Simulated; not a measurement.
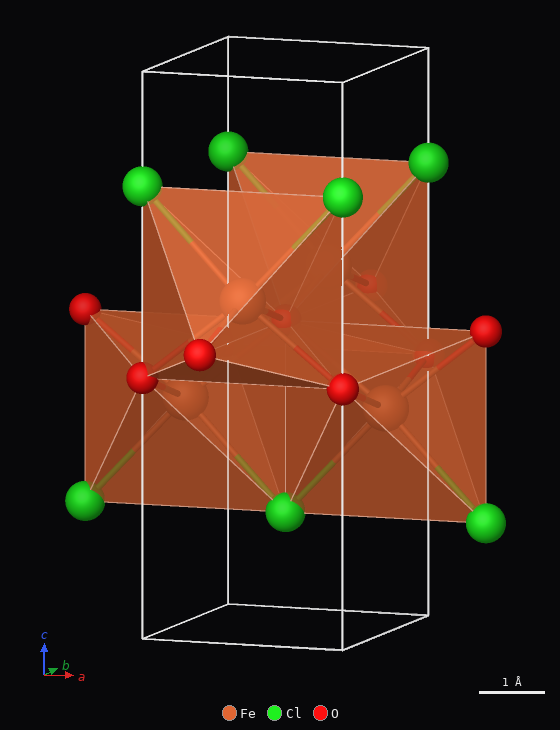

The figure gives a polyhedral picture of the atoms, viewed slightly off an axis. Lines trace the edges of the conventional unit cell. Some atoms of the next cells are drawn as well.

FeClO, space group Pmmn (No. 59), a = 3.336 Å, b = 3.851 Å, c = 8.963 Å, α = 90.00°, β = 90.00°, γ = 90.00°. The initial geometry was a structure as deposited in the Crystallography Open Database. Earlier steps of the study, as a rule a relaxation of our own, may have changed the cell and positions, so they can lie some per cent off the listed ones. It went into a calculation with the program.

This one geometry was computed with an electronic-structure code (DFT, plane waves, PAW) at four levels of theory: PBE+U (U_eff = 1.00 eV on Fe d), PBE+U with spin-orbit coupling (U_eff = 4.00 eV on Fe d), PBE+U (U_eff = 2.00 eV on Fe d) and PBE+U (U_eff = 6.00 eV on Fe d).

Question: Which level gives the highest pressure at this volume, and what does that say about its equilibrium volume?

Answer: Highest: PBE+U (U_eff = 6.00 eV on Fe d) (0.6 GPa), which points to the largest equilibrium volume. Lowest, with the smallest volume: PBE+U (U_eff = 1.00 eV on Fe d) (-1.2 GPa) and PBE+U (U_eff = 2.00 eV on Fe d) (-0.8 GPa). Levels within 0.5 GPa of each other can't be told apart.

Question: How does the band gap change with the level of theory?

Answer: PBE+U (U_eff = 1.00 eV on Fe d): a gap of 0.30 eV on the k-mesh; PBE+U (U_eff = 2.00 eV on Fe d): a gap of 0.65 eV on the k-mesh; PBE+U with spin-orbit coupling (U_eff = 4.00 eV on Fe d): a gap of 1.31 eV on the k-mesh; PBE+U (U_eff = 6.00 eV on Fe d): a gap of 1.85 eV on the k-mesh.

Question: Collect the results in a table.

Answer:
| level | cutoff (eV) | k-mesh of the run's cell | gap (eV) | pressure (GPa) | absolute moment (μB/atom) |
| --- | --- | --- | --- | --- | --- |
| PBE+U (U_eff = 1.00 eV on Fe d) | 420 | 6×6×4 | 0.30 | -1.2 | 1.49 |
| PBE+U with spin-orbit coupling (U_eff = 4.00 eV on Fe d) | 420 | 6×6×4 | 1.31 | 0.0 | 1.53 |
| PBE+U (U_eff = 2.00 eV on Fe d) | 420 | 6×6×4 | 0.65 | -0.8 | 1.51 |
| PBE+U (U_eff = 6.00 eV on Fe d) | 420 | 6×6×4 | 1.85 | 0.6 | 1.55 |

Gaps are taken on the k-mesh, the band path or extra points of each run.

Wall time of the runs with 6 atoms in the input: PBE+U single point (3 runs), 16 to 20 s each; PBE+U single point with spin-orbit coupling, 53 s. They ran on 4 threads of Arm Neoverse V1. Launch command: `dft run input.yaml --threads 4 --pin off --max-ram 7168MiB --backend cpu --events-out ev --progress --plain --runs-dir out`. This isn't a like-for-like benchmark. The hosts were shared, so the times are rough. The program was a development build.
